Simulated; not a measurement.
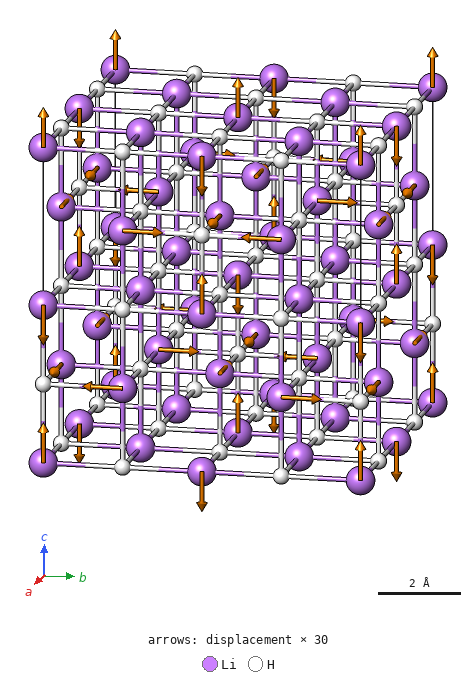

This is a relaxation of a defect cell of composition Li8H7. The starting structure is drawn; orange arrows show the displacements, magnified 30 times.

The picture is a ball-and-stick view of the conventional cell (4 times the calculation's cell), seen slightly off an axis. Lengths and directions refer to the drawn axes.

Case: H vacancy (site b), charge +0, atoms relaxed at the host's cell.

The calculation used an electronic-structure code, DFT PBE, scalar-relativistic, plane waves, PAW.

Input file:
```yaml
crystal:
  lattice:
    - [0.0, 4.0071000521, -4.0071000521]
    - [4.0071000521, 4.0071000521, 0.0]
    - [4.0071000521, 0.0, -4.0071000521]
  atoms:
    - { symbol: Li, position: [0.5, 0.5, 0.0], spin: 0.167 }
    - { symbol: Li, position: [0.5, 0.0, 0.0], spin: 0.167 }
    - { symbol: Li, position: [1.0, 0.5, 0.0] }
    - { symbol: Li, position: [1.0, 0.0, 0.0], spin: 0.167 }
    - { symbol: Li, position: [0.5, 0.5, 0.5], spin: 0.167 }
    - { symbol: Li, position: [0.5, 0.0, 0.5] }
    - { symbol: Li, position: [1.0, 0.5, 0.5], spin: 0.167 }
    - { symbol: Li, position: [1.0, 0.0, 0.5], spin: 0.167 }
    - { symbol: H, position: [0.25, 0.25, 0.25] }
    - { symbol: H, position: [0.75, 0.75, 0.25] }
    - { symbol: H, position: [0.75, 0.25, 0.25] }
    - { symbol: H, position: [0.25, 0.75, 0.75] }
    - { symbol: H, position: [0.25, 0.25, 0.75] }
    - { symbol: H, position: [0.75, 0.75, 0.75] }
    - { symbol: H, position: [0.75, 0.25, 0.75] }
  host:
    lattice:
      - [0.0, 2.003550026, 2.003550026]
      - [2.003550026, 0.0, 2.003550026]
      - [2.003550026, 2.003550026, 0.0]
    atoms:
      - { symbol: Li, position: [0.0, 0.0, 0.0] }
      - { symbol: H, position: [0.5, 0.5, 0.5] }
basis:
  ecutwfc: 420
  xc_grid: 2
kpoints:
  mp_grid: { grid: [5, 5, 5], shift: [0.0, 0.0, 0.0] }
hamiltonian:
  xc: pbe
scf:
  occupations: { method: gaussian, width: 0.01 }
output:
  forces: true
  stress: false
  eigenvalues: true
  populations: true
  charged_corrections:
    defect_position: [0.25, 0.75, 0.25]
    epsilon: [[14.9362, 0.0, 0.0], [0.0, 14.9362, 0.0], [0.0, 0.0, 14.9362]]
magnetization:
  spin_polarized: true
relax:
  adjacent_minimum: "off"
  f_tol: 0.025
  max_steps: 45
```

Command:
```bash
dft run input.yaml --threads 4 --pin off --max-ram 8192MiB --backend cpu --events-out ev --progress --plain --runs-dir out
```

> Describe the change and its energy.

After 2 accepted moves (3 points after the start) the energy has fallen by 23.1 meV per cell of the calculation. Largest force component: 0.22 eV/Å at the start, 0.00083 eV/Å at the end. The line search rejected the trial step at point 1 of the run, counted from 0. The largest moves, 0.035 Å, are those of Li1, Li2, Li4, Li5, Li7 and Li8. Li4 goes along +c. H stays in place. The lattice vectors keep their values. Some distances before and after: Li1–H15 2.004 → 1.969 Å.

Limits of the set-up: the periodic images lie only 5.7 Å apart, so the values are limited by the cell's size.

Timing: the PBE relaxation behind this (15 atoms in its input) needed 6.4 s of wall time on 4 threads of Intel Xeon Platinum 8259CL (Skylake/Cascade Lake), with a peak memory of 0.53 GiB. The machine was shared, so the time is rough. The program was a development build.
